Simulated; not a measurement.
System: BaGaSi, space group P-6m2 (No. 187).

Structure:
```xyz
3
Lattice="4.2378 0.0000 0.0000 -2.1189 3.6700 0.0000 0.0000 0.0000 5.1821" Properties=species:S:1:pos:R:3 pbc="T T T"
Ba    0.0000    0.0000    0.0000
Ga    0.0000    2.4467    2.5911
Si    2.1189    1.2233    2.5911
```

How it was computed, with an electronic-structure code: volume and cell lengths of one structure relaxed by several density functionals; plane waves with PAW datasets, Γ-centred k mesh. All runs: no spin polarisation.

- occupations: Gaussian
- smearing width: 0.1 eV

The space group named is that of the starting cell.

Describe the result: the volume by functional. The cases: PBE; PBEsol; PBE+D3(BJ).

PBEsol gives 25.82 Å³/atom, PBE+D3(BJ) 26.04 Å³/atom and PBE 27.04 Å³/atom.

| functional | volume (Å³/atom) |
| --- | --- |
| PBE | 27.04 |
| PBEsol | 25.82 |
| PBE+D3(BJ) | 26.04 |

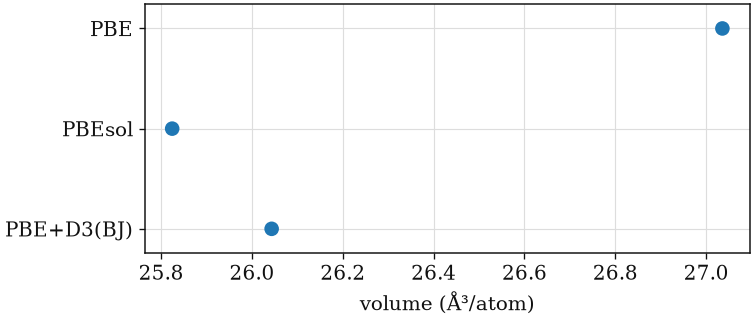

Time and hardware: 3 of the runs behind this (inputs of 3 atoms) took 34 to 70 s of wall time each, on 1 to 2 threads of Intel Xeon 6975P-C (Granite Rapids), where recorded. Some hosts were shared with other jobs. The program was a development build.
